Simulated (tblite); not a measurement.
# Single-point calculation, with input and output: NaHO

System: NaHO (Cmcm, 6 atoms in the cell).
Method: GFN1-xTB tight binding on a periodic cluster of cells at the zone centre (tblite 0.8.0).

The structure derives from a Materials Project entry. The geometry comes from this level: r2scan-rvv10 (a point of a series of volumes). It belongs to a series of runs on one base structure; here: volume +12%.

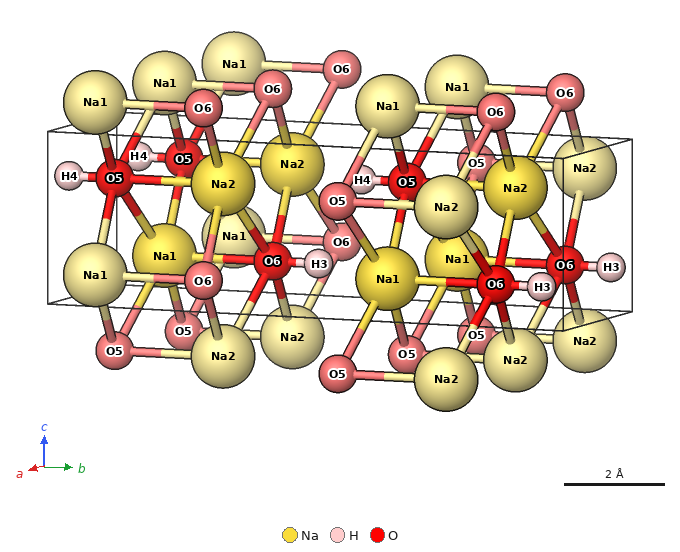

The structure as given in the input (ball-and-stick view of the cell 2 times as large as that of the calculation, set on its symmetry axes, seen slightly off an axis; neighbours outside the cell are drawn fainter; atoms are numbered from 1 in the order of the input).

## The input
```python
import json
from ase import Atoms
from ase.build import make_supercell
from ase.units import Bohr, GPa, Hartree
from tblite.interface import Calculator

atoms = Atoms(['Na', 'Na', 'H', 'H', 'O', 'O'],
              cell=[[1.74856169, -5.63484057, 0.0], [1.74856169, 5.63484057, 0.0], [0.0, 0.0, 3.48497193]],
              scaled_positions=[[0.340313537, 0.659686463, 0.25], [0.659686463, 0.340313537, 0.75], [0.041700819, 0.958299181, 0.25], [0.958299181, 0.041700819, 0.75], [0.869613543, 0.130386457, 0.75], [0.130386457, 0.869613543, 0.25]],
              pbc=True)
cluster = make_supercell(atoms, [[3, 3, 0], [-1, 1, 0], [0, 0, 3]])
calc = Calculator('GFN1-xTB', cluster.numbers, cluster.positions / Bohr, lattice=cluster.cell[:] / Bohr, periodic=cluster.pbc)
calc.set('temperature', 0.02 / Hartree)
calc.set('max-iter', 150)
res = calc.singlepoint()
levels = res.get('orbital-energies') * Hartree
nv = round(res.get('orbital-occupations').sum() / 2)
cells = len(cluster) // len(atoms)
out = {'energy_per_cell': res.get('energy') * Hartree / cells, 'homo': levels[nv - 1], 'lumo': levels[nv],
       'stress': (-res.get('virial') * Hartree / cluster.get_volume() / GPa).tolist(), 'charges': res.get('charges')[:len(atoms)].tolist(), 'electrons': 2 * nv / cells}
json.dump(out, open('results.json', 'w'))
for key, value in out.items():
    print(key, value)
```

Machine: 1 thread of Arm Neoverse V2, 24 GiB of memory available, shared host.

Launch command:
```bash
python run.py
```

## Log
```
------------------------------------------------------------
  cycle        total energy    energy error   density error
------------------------------------------------------------
      1     -187.1347335336  -1.8734181E+02   7.8950848E-01
      2     -189.4270255758  -2.2922920E+00   5.0205718E-01
      3     -193.5289461059  -4.1019205E+00   3.1960104E-01
      4     -200.2236849862  -6.6947389E+00   5.6796718E-02
      5     -200.3293495167  -1.0566453E-01   1.1415577E-02
      6     -200.3297830437  -4.3352700E-04   3.8916664E-03
      7     -200.3290959664   6.8707727E-04   2.6006399E-03
      8     -200.3299360801  -8.4011367E-04   4.7442608E-04
      9     -200.3299686721  -3.2591983E-05   4.0107689E-05
     10     -200.3299689007  -2.2863051E-07   3.8366041E-06
------------------------------------------------------------

 total:                                   3.578 sec
energy_per_cell -302.8475620003554
homo -11.167423039178523
lumo -8.89029041764707
stress [[1.177436678321454, -8.646028858753069e-14, -2.328939647424978e-12], [-8.643015069677555e-14, -7.086638493360819, -1.3871118561489734e-05], [-2.328939660681815e-12, -1.3871118561528333e-05, 0.8227109962044626]]
charges [0.4548206846301612, 0.45483062862926105, 0.29532492990715536, 0.29532549183828843, -0.7501605885871756, -0.7501606563953844]
electrons 16.0
```

## Key numbers

- outcome: converged
- space group (tolerance 0.01 Å): Cmcm (63)
- electrons treated: 16
- total energy: −302.8476 eV
- band gap: 2.28 eV
- pressure: −1.70 GPa
- wall time: 4.1 s
- peak memory: 0.11 GiB
